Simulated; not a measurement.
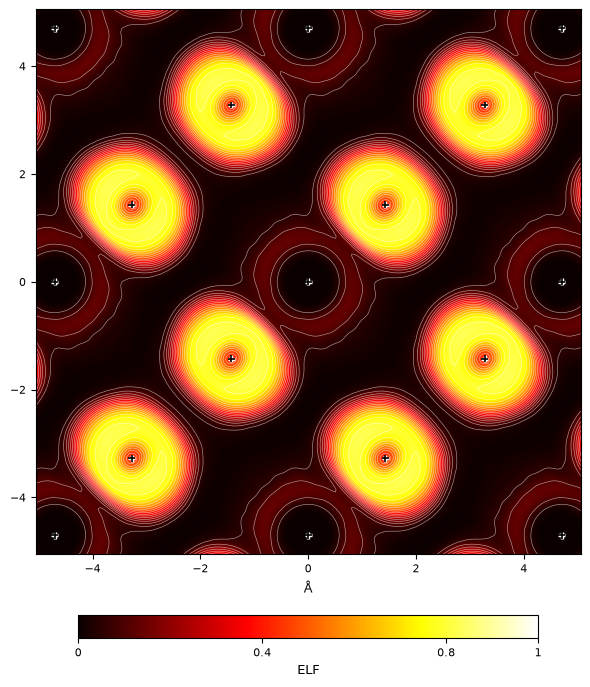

The electron localisation function on a plane through atoms (crosses mark nuclei in the plane).

Method: DFT r2SCAN, scalar-relativistic, plane waves, PAW.

Candidates:
A. C (slab), a = 2.47 Å, b = 2.47 Å, c = 39.49 Å, α = 90.00°, β = 90.00°, γ = 120.00°. 
B. Sc$_{3}$CoC$_{4}$, a = 3.43 Å, b = 4.32 Å, c = 11.92 Å, α = 90.00°, β = 90.00°, γ = 90.00°. Space group Immm; computed without spin polarisation.
C. ZnF$_{2}$, a = 4.70 Å, b = 4.70 Å, c = 3.13 Å, α = 90.00°, β = 90.00°, γ = 90.00°. Space group P4₂/mnm; a generated structure, not necessarily the stable one.

Which candidate gave the map?

Answer. Candidate C: ZnF$_{2}$ on the (001) plane of the conventional cell, which holds Zn and F. Zn–F (2.02 Å): the ELF peaks at about 0.80 in the valence shell of F, 0.6 Å from its nucleus, and is about 0.10 at the midpoint: no shared electron pair shows on this line.

Run times: 3 timed runs behind this (inputs of 6 to 8 atoms) took 26 s to 11 min of wall time each, on 1 to 4 threads of Arm Neoverse V2 or Intel Xeon 6975P-C (Granite Rapids). The hosts were shared with other jobs. The program was a development build.
